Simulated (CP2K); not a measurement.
# Energy of RbCl along an even scaling of the cell

System: RbCl (Fm-3m, 2 atoms in the cell).
Method: Kohn-Sham DFT of a periodic cell, PBEsol, GTH-PBE with UZH-TZVP basis, no spin polarisation (CP2K 2026.2).

The 6 runs differ only in the geometry, by an even scaling of the cell at fixed fractional positions. The structure derives from an entry of the Crystallography Open Database.

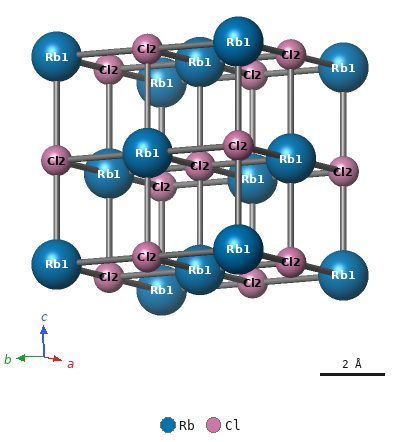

Figure 1. The structure of run 4 (ball-and-stick view of the cell 4 times as large as that of the calculation, set on its symmetry axes, seen at an oblique angle; atoms are numbered from 1 in the order of the input).

**Input of run 4**
```
&GLOBAL
  PROJECT rbcl_eos
  RUN_TYPE ENERGY_FORCE
  PRINT_LEVEL LOW
&END GLOBAL
&FORCE_EVAL
  METHOD QS
  STRESS_TENSOR ANALYTICAL
  &DFT
    BASIS_SET_FILE_NAME BASIS_MOLOPT_UZH
    POTENTIAL_FILE_NAME POTENTIAL_UZH
    WFN_RESTART_FILE_NAME previous-RESTART.kp
    &MGRID
      CUTOFF 450
      REL_CUTOFF 60
      NGRIDS 4
    &END MGRID
    &QS
      METHOD GPW
      EPS_DEFAULT 1.0E-10
    &END QS
    &KPOINTS
      SCHEME MONKHORST-PACK 7 7 7
      GAMMA_CENTERED T
      SYMMETRY T
      SYMMETRY_BACKEND SPGLIB
    &END KPOINTS
    &SCF
      SCF_GUESS RESTART
      EPS_SCF 1.0E-6
      MAX_SCF 100
      ADDED_MOS 10
      CHOLESKY OFF
      EPS_EIGVAL 1.0E-7
      &DIAGONALIZATION ON
        ALGORITHM STANDARD
      &END DIAGONALIZATION
      &MIXING ON
        METHOD BROYDEN_MIXING
        ALPHA 0.4
        BETA 1.5
        NBUFFER 8
      &END MIXING
      &SMEAR ON
        METHOD FERMI_DIRAC
        ELECTRONIC_TEMPERATURE 580.23
      &END SMEAR
    &END SCF
    &XC
      &XC_FUNCTIONAL
        &GGA_X_PBE_SOL
        &END GGA_X_PBE_SOL
        &GGA_C_PBE_SOL
        &END GGA_C_PBE_SOL
      &END XC_FUNCTIONAL
    &END XC
    &PRINT
      &KPOINTS ON
      &END KPOINTS
      &MULLIKEN ON
      &END MULLIKEN
      &MO ON
        ENERGIES T
        OCCUPATION_NUMBERS T
        &EACH
          QS_SCF 0
        &END EACH
        ADD_LAST NUMERIC
      &END MO
    &END PRINT
  &END DFT
  &SUBSYS
    &CELL
      ABC 4.6607992439 4.6607992438 4.6607992439
      ALPHA_BETA_GAMMA 60.0000000001 60.0000000010 60.0000000002
      PERIODIC XYZ
    &END CELL
    &COORD
      SCALED
      Rb  0.0000000000 0.0000000000 0.0000000000
      Cl  0.5000000000 0.5000000000 0.5000000000
    &END COORD
    &KIND Rb
      BASIS_SET TZVP-MOLOPT-PBE-GTH-q9
      POTENTIAL GTH-PBE-q9
    &END KIND
    &KIND Cl
      BASIS_SET TZVP-MOLOPT-PBE-GTH-q7
      POTENTIAL GTH-PBE-q7
    &END KIND
    &PRINT
      &ATOMIC_COORDINATES ON
      &END ATOMIC_COORDINATES
      &CELL ON
      &END CELL
    &END PRINT
  &END SUBSYS
  &PRINT
    &FORCES ON
    &END FORCES
    &STRESS_TENSOR ON
    &END STRESS_TENSOR
  &END PRINT
&END FORCE_EVAL
```

Command:
```bash
OMP_NUM_THREADS=1 cp2k.psmp -i rbcl_eos.inp -o rbcl_eos.out
```

Lattice vectors (Å) and fractional positions of run 4:
```
   4.660799    0.000000    0.000000
   2.330400    4.036371    0.000000
   2.330400    1.345457    3.805527
Rb  0.000000  0.000000  0.000000
Cl  0.500000  0.500000  0.500000
```

Run 2 has the same physical settings and fractional positions; its lattice vectors (Å) are:
```
   4.567558    0.000000    0.000000
   2.283779    3.955621    0.000000
   2.283779    1.318540    3.729396
```

**Results, with one run withheld**

| run | volume per atom (Å³) | free energy per atom, from the lowest run given (meV) | pressure (GPa) | gap on the mesh (eV) |
| --- | --- | --- | --- | --- |
| 1 | 32.989 | 11.81 | 1.55 | 5.04 |
| 2 | 33.690 | ? | ? | ? |
| 3 | 34.392 | 2.39 | 0.64 | 4.91 |
| 4 | 35.796 | 0.00 | −0.07 | 4.79 |
| 5 | 36.498 | 0.96 | −0.36 | 4.73 |
| 6 | 37.200 | 3.14 | −0.63 | 4.68 |

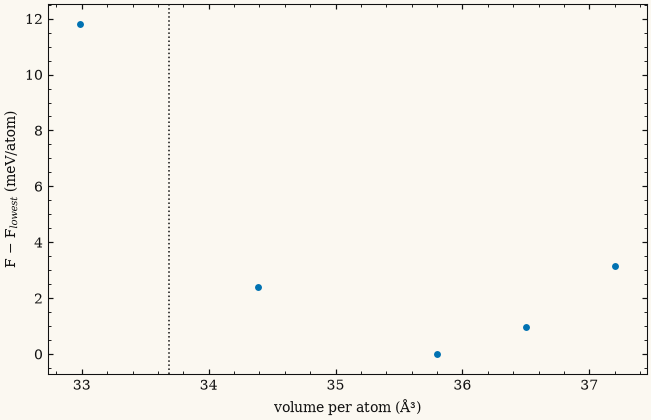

Figure 2. Free energy per atom of the runs given; the dotted line marks run 2.

What should run 2 give?

A cubic polynomial in V^(−2/3) (the Birch–Murnaghan form), fitted to the 5 runs given, misses them by under 0.01 meV per atom. With x = V^(−2/3) − 0.09289 Å⁻², it reads F = 0.12083 + 543.61 x + 4.8534e+05 x² + 2.9279e+06 x³ (meV per atom). At run 2 it gives 6.12 meV per atom, and the run itself gives 6.11. The slope of the fit gives a pressure −dF/dV of 1.07 GPa there, and the run prints 1.07 GPa. The fit has its minimum at 35.646 Å³ per atom, where V d²F/dV² gives 16.4 GPa: the bulk modulus at this level, since symmetry fixes the shape and the positions. The gap on the mesh goes, without turning, from 5.04 eV in run 1 to 4.68 eV in run 6; run 2 has 4.97 eV. These are gaps of this functional on this mesh, which can miss the band edges; they aren't the measured gap.

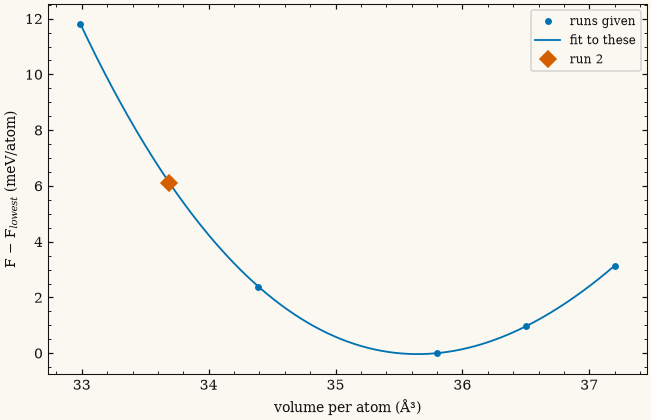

Figure 3. The fit and the withheld run.

**Some lines of the output (run 2)**
```
[...]
 MO| Band gap:            0.298698 a.u.          8.127998 eV
 MO| Band gap:            0.286736 a.u.          7.802470 eV
 MO| Band gap:            0.253536 a.u.          6.899067 eV
 MO| Band gap:            0.232350 a.u.          6.322571 eV
 MO| Band gap:            0.243500 a.u.          6.625960 eV
 MO| Band gap:            0.279403 a.u.          7.602948 eV
 MO| Band gap:            0.303057 a.u.          8.246605 eV
 MO| Band gap:            0.272164 a.u.          7.405971 eV
 MO| Band gap:            0.268976 a.u.          7.319219 eV
 MO| Band gap:            0.257316 a.u.          7.001931 eV
 MO| Band gap:            0.286928 a.u.          7.807721 eV
 MO| Band gap:            0.292127 a.u.          7.949166 eV
 MO| Band gap:            0.291735 a.u.          7.938518 eV
 MO| Band gap:            0.253841 a.u.          6.907372 eV
```

Timing: 6 timed runs behind this (PBEsol single point; inputs of 2 atoms) needed 29 to 41 s of wall time each (median 37 s), on one thread of Intel Xeon 6975P-C (Granite Rapids). The hosts were shared, so the times are rough.
